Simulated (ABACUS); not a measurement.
**A series of single points on Pb**

System: Pb (1 atom in the cell).
Method: Kohn-Sham DFT of a periodic cell, PBE, PseudoDojo NC SR 0.4.1 PBE standard, no spin polarisation (ABACUS 3.10.1).

The 7 runs differ only in the geometry, by an even scaling of the cell at fixed fractional positions. The structure derives from an entry of the Crystallography Open Database.

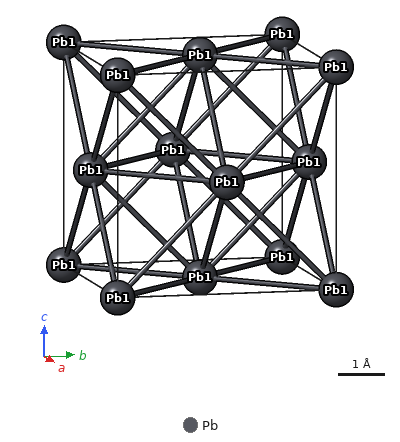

Figure 1. The structure of run 4 (ball-and-stick view of the cell 4 times as large as that of the calculation, set on its symmetry axes, seen slightly off an axis; atoms are numbered from 1 in the order of the input).

**Input file of run 4**
```
INPUT_PARAMETERS
suffix              Pb
calculation         scf
basis_type          pw
pseudo_dir          ./
symmetry            1
dft_functional      pbe
ecutwfc             63
pseudo_rcut         10
nspin               1
nbands              11
ks_solver           dav
smearing_method     fd
smearing_sigma      0.00367493
scf_thr             1e-08
scf_nmax            100
mixing_type         broyden
mixing_beta         0.7
cal_force           1
cal_stress          1
kpar                4
```

**File STRU of run 4**
```
ATOMIC_SPECIES
Pb 207.2000 Pb.upf

LATTICE_CONSTANT
1.8897261246

LATTICE_VECTORS
0.0000000000 2.4750200000 2.4750200000
2.4750200000 0.0000000000 2.4750200000
2.4750200000 2.4750200000 0.0000000000

ATOMIC_POSITIONS
Direct

Pb
0.0
1
0.0000000000 0.0000000000 0.0000000000 1 1 1
```

**File KPT of run 4**
```
K_POINTS
0
Gamma
9 9 9 0 0 0
```

Command:
```bash
OMP_NUM_THREADS=1 mpirun -np 4 abacus > log
```

Run 2 differs from it as follows:
```diff
-0.0000000000 2.4750200000 2.4750200000
-2.4750200000 0.0000000000 2.4750200000
-2.4750200000 2.4750200000 0.0000000000
+0.0000000000 2.4415696833 2.4415696833
+2.4415696833 0.0000000000 2.4415696833
+2.4415696833 2.4415696833 0.0000000000
```

**Results, with one run withheld**

| run | volume per atom (Å³) | free energy per atom, from the lowest run given (meV) | pressure (GPa) |
| --- | --- | --- | --- |
| 1 | 28.503 | 55.68 | 5.99 |
| 2 | 29.110 | ? | ? |
| 3 | 29.716 | 20.65 | 3.36 |
| 4 | 30.323 | 10.05 | 2.21 |
| 5 | 30.929 | 3.38 | 1.24 |
| 6 | 31.535 | 0.16 | 0.39 |
| 7 | 32.142 | 0.00 | −0.38 |

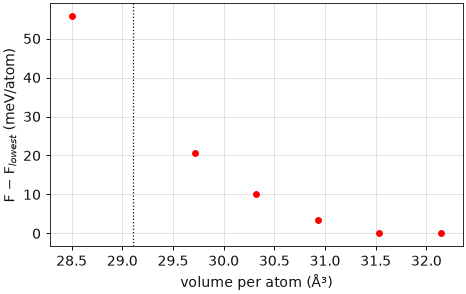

Figure 2. Free energy per atom of the runs given; the dotted line marks run 2.

Fit the runs given and predict run 2.

A cubic polynomial in V^(−2/3) (the Birch–Murnaghan form), fitted to the 6 runs given, misses them by under 0.01 meV per atom. With x = V^(−2/3) − 0.10247 Å⁻², it reads F = 7.8885 + 5531.5 x + 9.5563e+05 x² + 6.5942e+06 x³ (meV per atom). At run 2 it gives 35.65 meV per atom, and the run itself gives 35.67. The slope of the fit gives a pressure −dF/dV of 4.60 GPa there, and the run prints 4.60 GPa. The fit has its minimum at 31.869 Å³ per atom, where V d²F/dV² gives 39.7 GPa: the bulk modulus at this level, since symmetry fixes the shape and the positions.

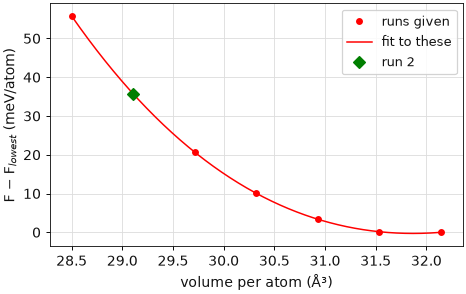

Figure 3. The fit and the withheld run.

**Some lines of the output (run 2)**
```
[...]
                          Volume (Bohr^3) = 196.442
                             Volume (A^3) = 29.1096
 E_Fermi        0.8778258075         11.9434328336
 E_Fermi        0.8746084011         11.8996577742
 E_Fermi        0.8740844048         11.8925284378
 E_Fermi        0.8737740560         11.8883059266
 E_Fermi        0.8737772711         11.8883496705
 E_KS(sigma->0) -140.7642185003      -1915.1954461217
 E_Fermi        0.8737762233         11.8883354142
 final etot is -1915.1970084 eV
 EFERMI = 11.888335414 eV
 TOTAL-PRESSURE: 45.991940 KBAR
 !FINAL_ETOT_IS -1915.1970083951455308 eV
```

Notes: Spin–orbit coupling is left out, which matters for Pb.

Run times: 7 timed runs behind this (PBE equation of state) took 3.9 to 4.8 s of wall time each (median 4 s), on 4 MPI ranks of Intel Xeon Platinum 8259CL (Skylake/Cascade Lake). The hosts were shared with other jobs.
